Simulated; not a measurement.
**Single-point calculation, with input and output: Ti (part 1 of 2)**

- system: Ti (slab, 16 atoms in the cell)
- method: DFT PBE, scalar-relativistic, plane waves, PAW, no spin polarisation

The structure derives from an entry of the Crystallography Open Database. It belongs to a series of runs on one base structure; here: the film alone at its places in the stack. Figures and captions count atoms from 1; the log counts them from 0 in places.

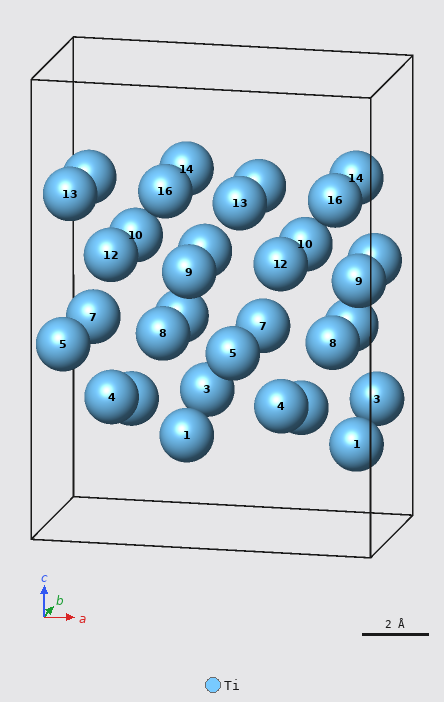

*The structure as given in the input (spheres-only view of the 2 × 1 repeat of the cell, with the vacuum cut short, seen slightly off an axis; atoms are numbered from 1 in the order of the input). An atom can appear more than once, as a periodic image.*

Input file:
```yaml
crystal:
  lattice:
    - [5.293130461, 0.0, 0.0]
    - [0.0, 5.680217882, 0.0]
    - [0.0, 0.0, 31.1363323814]
  atoms:
    - { symbol: Ti, position: [0.8766922752, 0.1628697462, 0.5149555637] }
    - { symbol: Ti, position: [0.3715594536, 0.884409945, 0.5161510734] }
    - { symbol: Ti, position: [0.8788937131, 0.63749325, 0.5404489363] }
    - { symbol: Ti, position: [0.3734127568, 0.4055343266, 0.5381769449] }
    - { symbol: Ti, position: [0.1543480482, 0.1378376865, 0.6006233808] }
    - { symbol: Ti, position: [0.6589063988, 0.9102419678, 0.6007304398] }
    - { symbol: Ti, position: [0.2035272237, 0.6525861719, 0.6067190786] }
    - { symbol: Ti, position: [0.6824326718, 0.3808296205, 0.6058966755] }
    - { symbol: Ti, position: [0.8965320006, 0.1415061073, 0.6802133907] }
    - { symbol: Ti, position: [0.3894607607, 0.9080141517, 0.6793445088] }
    - { symbol: Ti, position: [0.8613582644, 0.6511047063, 0.6786342817] }
    - { symbol: Ti, position: [0.373516311, 0.3906520242, 0.6814617544] }
    - { symbol: Ti, position: [0.1942053483, 0.1436461985, 0.751492124] }
    - { symbol: Ti, position: [0.6912337096, 0.8990369182, 0.7491093545] }
    - { symbol: Ti, position: [0.1793814357, 0.6526394895, 0.7464984288] }
    - { symbol: Ti, position: [0.6931269908, 0.3938653584, 0.748152814] }
basis:
  ecutwfc: 420
kpoints:
  mp_grid: { grid: [7, 6, 1] }
hamiltonian:
  xc: pbe
scf:
  occupations: { method: gaussian, width: 0.1 }
output:
  forces: true
  stress: true
  eigenvalues: true
  write_density: true
  write_potential: true
  elf: true
  volumetric_format: npy
efield:
  axis: 3
  dipole_correction: true
  ramp_width: 0.04
```

Machine: 8 threads of Intel Xeon (Sapphire Rapids), 32 GiB of memory available, shared host.

Launched with:
```bash
dft run input.yaml --threads 8 --pin off --max-ram 20480MiB --backend cpu --events-out ev --progress --plain --runs-dir out
```

The program's output:
```
Engine: dft, x86_64-unknown-linux-gnu
Pseudopotentials: kind: paw
Pseudopotential: Ti, paw, valence charge 12, recommended cutoff 420 eV (normal), Ti.paw
Functional definition: PBE
  parameter kappa = 0.804
  parameter beta = 0.06672455060314922
  exchange = pbe_x(kappa = kappa, mu = beta*pi^2/3)
  correlation = pbe_c(beta = beta)
Crystal: 16 atoms, lattice volume = 936.149 Å³
Basis set: ecut = 420 eV, 18251 PW (Γ), exchange–correlation on 72×80×432 points (8 copies of the dense FFT grid, shifted against one another)
Bands: 116, of which v1, the nominal top of the filled ones, is band 96 counted from 1 (95 counted from 0)
Symmetry: 1 space group operations
Space group: P1 (ITA 1), of the structure as read, at distance tolerance 9.8e-5 Å
k-points: 22 of 42 (time reversal used)
Non-local potential: Ti, projectors of the file, l = 0: 3, l = 1: 2, l = 2: 3, l = 3: 1
PAW form: soft (Blöchl's): semilocal exchange-correlation on the pseudo side does not see the compensation charge
PAW one-centre angular grid: Ti, 590 points (default); XC on 64 Gauss nodes
Initial density: superposition of atomic densities (neutral atoms: chi_scale 0, normalization atom), corrected by the library's trained network
Initial wavefunctions: pseudopotential atomic-orbital guess
Functional: x = pbe(κ = 0.804, μ = 0.2195149727645171), c = pbe(β = 0.06672455060314922)
SCF iter   1: F=—  HF=-39986.572122 eV  |F-HF|=—  |Δ(HF+E_count)|=         —  Δρ=6.20e-3  dr2=5.03e0  ethr=1.77e-3  p=-0.080 e·Å  D=-1.55e-2 V/Å  ΔV_dip=0.48 eV  dr2_dipole=1.38e0  V_vac-E_F(+/−)=4.10/3.62 eV  ⟨swp⟩=9.1  Hψ=12086  notcnv=0
efield: sawtooth ramp at fractional position 0.1132 (placed from the atoms, in the widest stretch of the axis that holds none; the zero of the levels goes with the place), width 0.0400; the density the first Hamiltonian is built on has a dipole p = -0.080 e·Å; the dipole correction subtracts the counter field D = -1.55e-2 V/Å, which shifts the + side's vacuum level by +0.48 eV against the − side's; the planar-averaged density in the ramp window peaks in size at 2.3e-6 e/Å³
preconditioner: auto → LDOS  [metal: Δε(μ)=0.002 eV  Ē_g=2.100 eV  σ=0.100 eV  W_gap=0.01  n_scr=140 (ndim 8)  ℏωp=9.7 eV  f_vac=0.633  D(μ)=24.96/eV (n_scr^D=156)  β→1.0]
SCF iter   2: F=—  HF=-39986.528554 eV  |F-HF|=—  |Δ(HF+E_count)|=   4.36e-2  Δρ=2.87e-3  dr2=3.54e-1  ethr=1.77e-3  p=-0.080 e·Å  D=-1.55e-2 V/Å  ΔV_dip=0.48 eV  dr2_dipole=3.21e-2  V_vac-E_F(+/−)=4.34/3.86 eV  ⟨swp⟩=1.8  Hψ=3083  notcnv=0  defer=46
SCF iter   3: F=—  HF=-39986.518600 eV  |F-HF|=—  |Δ(HF+E_count)|=   9.95e-3  Δρ=7.81e-4  dr2=1.50e-2  ethr=1.84e-4  p=-0.082 e·Å  D=-1.59e-2 V/Å  ΔV_dip=0.50 eV  dr2_dipole=3.43e-4  V_vac-E_F(+/−)=4.35/3.85 eV  ⟨swp⟩=2.0  Hψ=3329  notcnv=0  defer=79
SCF iter   4: F=—  HF=-39986.518025 eV  |F-HF|=—  |Δ(HF+E_count)|=   5.74e-4  Δρ=2.21e-4  dr2=9.18e-4  ethr=7.79e-6  p=-0.084 e·Å  D=-1.62e-2 V/Å  ΔV_dip=0.51 eV  dr2_dipole=9.61e-7  V_vac-E_F(+/−)=4.37/3.86 eV  ⟨swp⟩=2.5  Hψ=3212  notcnv=0  defer=79
SCF iter   5: F=—  HF=-39986.518120 eV  |F-HF|=—  |Δ(HF+E_count)|=   9.49e-5  Δρ=1.05e-4  dr2=2.02e-4  ethr=4.78e-7  p=-0.085 e·Å  D=-1.64e-2 V/Å  ΔV_dip=0.51 eV  dr2_dipole=2.44e-7  V_vac-E_F(+/−)=4.38/3.86 eV  ⟨swp⟩=3.0  Hψ=3330  notcnv=0  defer=79
SCF iter   6: F=—  HF=-39986.518119 eV  |F-HF|=—  |Δ(HF+E_count)|=   1.32e-6  Δρ=2.75e-5  dr2=1.74e-5  ethr=1.05e-7  p=-0.086 e·Å  D=-1.65e-2 V/Å  ΔV_dip=0.52 eV  dr2_dipole=2.82e-7  V_vac-E_F(+/−)=4.38/3.86 eV  ⟨swp⟩=2.0  Hψ=3106  notcnv=0  defer=79
SCF iter   7: F=—  HF=-39986.518287 eV  |F-HF|=—  |Δ(HF+E_count)|=   1.68e-4  Δρ=1.58e-5  dr2=6.76e-6  ethr=9.06e-9  p=-0.086 e·Å  D=-1.66e-2 V/Å  ΔV_dip=0.52 eV  dr2_dipole=1.46e-7  V_vac-E_F(+/−)=4.38/3.87 eV  ⟨swp⟩=2.1  Hψ=3306  notcnv=0  defer=68
SCF iter   8: F=—  HF=-39986.518287 eV  |F-HF|=—  |Δ(HF+E_count)|=   4.99e-7  Δρ=4.14e-6  dr2=4.21e-7  ethr=3.52e-9  p=-0.086 e·Å  D=-1.67e-2 V/Å  ΔV_dip=0.52 eV  dr2_dipole=1.52e-9  V_vac-E_F(+/−)=4.38/3.87 eV  ⟨swp⟩=2.0  Hψ=3065  notcnv=0  defer=68
SCF iter   9: F=-39986.518287 eV  HF=-39986.518287 eV  |F-HF|=8.18e-9  |Δ(HF+E_count)|=   1.96e-7  Δρ=2.20e-6  dr2=8.69e-8  ethr=5.21e-11  p=-0.086 e·Å  D=-1.67e-2 V/Å  ΔV_dip=0.52 eV  dr2_dipole=1.13e-10  V_vac-E_F(+/−)=4.38/3.87 eV  ⟨swp⟩=25.5  Hψ=19496  notcnv=0
SCF 1 converged in 9 iterations: F = -39986.518287 eV  dr2 = 8.69e-8
  greatest PAW one-centre occupation: 0.999 electrons in one spin orbital (limit 2), on the Ti atom at site 8 (counted from 0), in its partial waves of l = 0
WARN: The input density's exchange-correlation potential varies sharply where the density is thin. Do not read a vacuum level from v_tot or v_xc, or from such a field of the output density. On a cell that repeats whose density bears no net charge and no dipole along the vacuum's axis use v_es (v_loc + v_h of the components); under efield.dipole_correction with no amplitude use v_es + v_field, which holds any external_charges[].barrier, or the levels of the report's work_function block, which leave it out; under a non-zero efield.amplitude the vacuum is tilted and has no level; on a cell that repeats and bears such a dipole with no correction it is tilted too, and efield.dipole_correction with no amplitude gives each side of its ramp a level where efield: is served; in a cell that repeats whose density bears a net charge (total_charge, or a fill off its count) it is curved and has none; of a slab under crystal.periodic whose density bears no net charge use v_es, which has a level on each side, short of where the two are joined; of another it falls or rises all the way out and has none; of a slab beside external_charges read slab_vacuum_level instead, which it has where they leave it neutral. The grid or the basis barely resolves most such structure, and the values can differ between equally converged runs; as a rule a tighter scf.convergence.dr2_threshold does not remove it. Where the density itself ripples (under the LDA too) a higher basis.ecutwfc lessens it. The files hold the spikes' plane waves up to the density's cutoff. Files: v_tot and the like, and their columns of v_z.tsv (output.write_potential); v_xc and the like, and their columns of v_comp_z.tsv (output.write_potential_components); where files of the output density stand in their place, no point of their own thin density is over the threshold below, and this is of outcome.potential() and, of a run that writes arrays (npy), the arrays of these names. Measured: with its Gaussian average of σ = 0.25 Å subtracted twice, the exchange-correlation potential is over 0.1 eV at 3 of the grid points where the equally averaged density (valence and model cores) is under 1e-3 e/Å³, and 0.105 eV at the most among them, at an averaged density of 6.0e-8 e/Å³. See output.write_potential in the manual, Limitations
SCF converged after 9 iterations
Free energy (F): -39986.518287 eV
Harris-Foulkes:  -39986.518287 eV  (|F-HF|=8.18e-9)
Internal energy: -39986.388858 eV  (E = F + TS)
E sigma→0 (E₀):  -39986.453573 eV
Entropy (-TS):   -0.129429 eV (-8.089 meV/atom)
Fermi energy:    1.156656 eV
Dipole field:    D = -0.016673 V/Å  (p = -0.086259 e·Å, saw-weighted, corrected)
Work function:   Φ+ = 4.3844 eV   Φ− = 3.8652 eV
Levels:          The Fermi level and band energies are counted from a zero that moves with the ramp; work functions are not
--- Per-component energies (eV) ---
  E_band       = -4851.513507
  E_kinetic    = 4345.921124
  E_local      = -302928.879483  (includes V_loc(G=0)·N_el)
  E_nonlocal   = 139.370132
  E_hartree    = 149133.594106
  E_xc         = -1548.418734
  E_vxc        = -1935.998143  (∫ρ·V_xc dr)
  E_paw        = -16764.809377  (= ΣΔE_a)
  E_vpaw       = -2739.818524  (= ΣTr[D̂ρ^β])
  E_aug_tail   = 0.001979  (compensation charges beyond the density's cutoff)
  E_efield     = 0.000719  (sawtooth field / dipole correction)
  E_vefield    = 0.668189  (∫n·V_field dr)
  E_ewald      = 127636.830676
  E_smearing   = -0.129429  (= −TS)
  E_closure    = -0.000000  (closes the sum)
  Σ components = -39986.518287   (vs F -39986.518287, Δ=0.00e0)
--- Forces (eV/Å), atoms counted from 1 ---
  atom   1  Ti    -0.07622705    -0.20143816     1.19554073
  atom   2  Ti    -0.17468862     0.25288601     1.16588468
  atom   3  Ti     0.13826623     0.29166126    -0.72264486
  atom   4  Ti     0.07942205    -0.35416423    -0.61357412
  atom   5  Ti    -0.07291808    -0.13045474    -0.42459077
  atom   6  Ti    -0.12041709     0.07502496    -0.42143995
  atom   7  Ti     0.04144896     0.08841471    -0.11711481
  atom   8  Ti     0.10590560    -0.01823302    -0.10741007
  atom   9  Ti     0.02630379    -0.00067854     0.03518270
  atom  10  Ti     0.01306879     0.00500833     0.04782351
  atom  11  Ti     0.00590141    -0.01477067    -0.01921364
  atom  12  Ti     0.00493109     0.02161851    -0.01948585
  atom  13  Ti    -0.00946687     0.00314212     0.00804239
  atom  14  Ti     0.02897480     0.00437524     0.01034091
  atom  15  Ti    -0.02111016    -0.00409684    -0.01436794
  atom  16  Ti     0.03061508    -0.01829471    -0.00314446
  max |Σ_I F_I| component: 1.72e-4 eV/Å
--- Stress (GPa, compression-positive) ---
       -1.637559      -0.026951       0.091109
       -0.026951      -0.935436      -0.001741
        0.091109      -0.001741      -0.621894
  P = ⅓ Tr σ = -1.0650 GPa (-10.650 kbar)
--- Band table (eV; the first three rows and the last of 22) ---
```

Cost: the PBE single point behind this (16 atoms in its input) took 47 s of wall time on 8 threads of Intel Xeon Platinum 8488C (Sapphire Rapids). The machine was shared, so the time is rough. The program was a development build.
